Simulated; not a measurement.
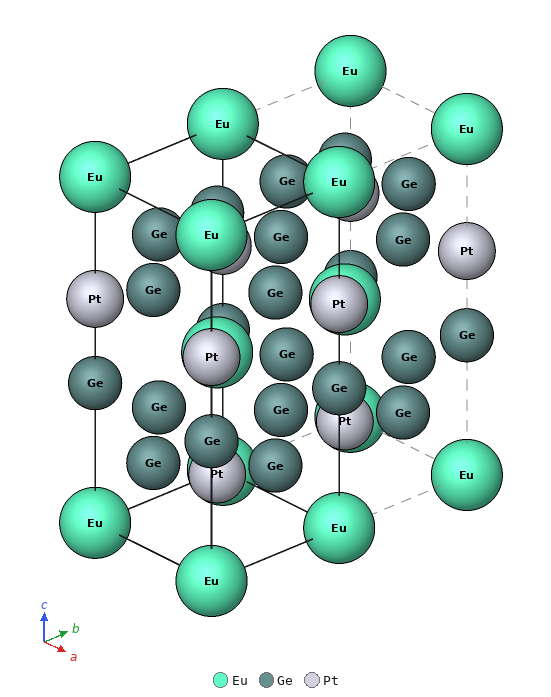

This spheres-only model is shown from a general direction. The structure is repeated 1×2×1 times; solid lines mark one conventional unit cell.

Characterise what is shown.

- It has the composition EuGe3Pt.
- The lattice is body-centred tetragonal and the space group I4mm (No. 107).
- Content of the cell: 2 Eu, 6 Ge, 2 Pt (Z = 2).

The structure was taken from a measured structure from the Crystallography Open Database. It was relaxed at fixed volume with the program, DFT PBE+U, scalar-relativistic, plane waves, PAW.

Run time: the PBE+U fixed-volume relaxation behind this (5 atoms in its input) took 89 s (wall time) on 4 threads of Arm Neoverse V2, with a peak memory of 0.97 GiB. The host was shared, and the program was a development build.
